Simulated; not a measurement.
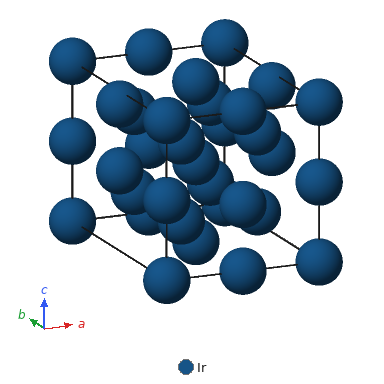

The image is a spheres-only drawing of a crystal, viewed slightly off an axis. Atoms at the boundary of the conventional unit cell (the box) are drawn once for each face, edge or corner they touch.

Cell constants: a = 5.43 Å, b = 7.68 Å, c = 5.43 Å, α = 90.00°, β = 90.00°, γ = 90.00°.

The composition is Ir.

Question: What lattice type does the structure have?

Answer: Body-centred orthorhombic.

Question: Which space group does it belong to?

Answer: Imm2 (No. 44), with Ir on 2b, Ir on 2b, Ir on 8e, Ir on 2a and Ir on 2a.

The model was built from a structure as deposited in the Crystallography Open Database. The cell was then strained or its atoms displaced on purpose. It went into a calculation with the program.

At this level of theory the run's own cell isn't at rest (compressed, at 8 GPa and force components up to 9.9 eV/Å), so its distances can differ from those at equilibrium, the more so the softer the solid.

Timing: the PBEsol single point behind this (8 atoms in its input) took 66 s of wall time on 2 threads of AMD EPYC 7R43 (Zen 3), with a peak memory of 1.8 GiB. The host was shared, and the program was a development build.
